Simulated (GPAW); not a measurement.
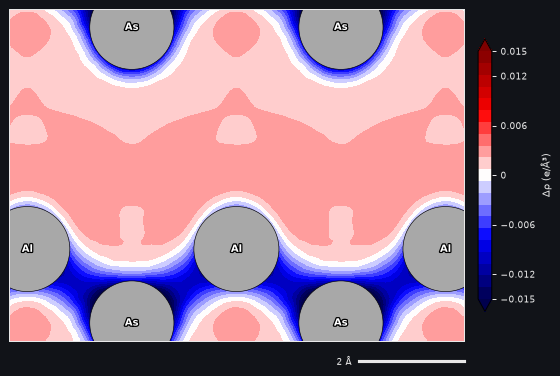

AlAs. Difference of the valence pseudo-densities of two functionals at the same geometry, on the (101̄) plane of the calculation cell: PBE less BLYP.

Both computed with GPAW (plane waves, PAW), on the same k-point mesh. Grey discs cover the atomic cores.

Q: What does the difference map show?

A: Against BLYP, PBE gives less density around As (−0.006 e/Å³ on average at 1.0 Å from the nucleus), more density in the space between the atoms (+0.002 e/Å³ on average) and a change of −0.010 e/Å³ at the midpoint of Al–As.

Wall-clock times with 2 atoms in the input: BLYP band structure, 20 s; PBE band structure, 24 s. They ran on one thread of Arm Neoverse V2. This isn't a like-for-like benchmark. The hosts were shared, so the times are rough.
